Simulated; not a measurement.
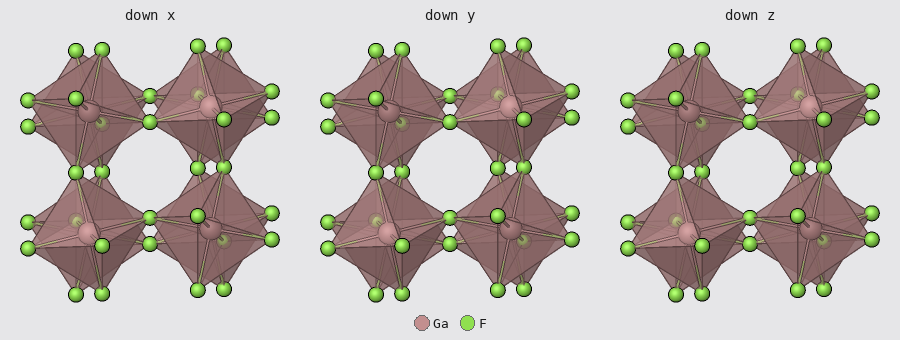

Blocks of 2 × 2 × 2 octahedra, seen down the three pseudocubic axes x, y and z (centre-to-centre directions).

System GaF3; source of the atomic positions: a calculation's input that goes back to an entry of the Crystallography Open Database (an earlier step may have relaxed or displaced it).

> Which atoms centre the octahedra, which link them, and which fill the cavities?

Ga at the centres, F at the shared corners, nothing in the cavities: a perovskite-type framework of corner-sharing octahedra with the large cavities empty (ReO3 type).

> Give the tilt system in Glazer's notation, with the angles.

About x: out of phase, 11.8°; about y: out of phase, 11.8°; about z: out of phase, 11.8°. Glazer symbol a⁻a⁻a⁻ (angles are the components of the best-fitting rigid rotation, averaged over the octahedra).

> What are the Ga–F–Ga angles?

Ga–F–Ga angles along x: 146.8°; along y: 146.8°; along z: 146.8°.

> Which space group does the whole structure have?

R-3c (No. 167).

Timing: the PBEsol single point behind this (8 atoms in its input) needed 10 s of wall time on 2 threads (processor not recorded). The command was `dft run input.yaml --threads 2 --pin off --max-ram 2560MiB --backend cpu --events-out ev --progress --plain --runs-dir out`. The program was a development build.
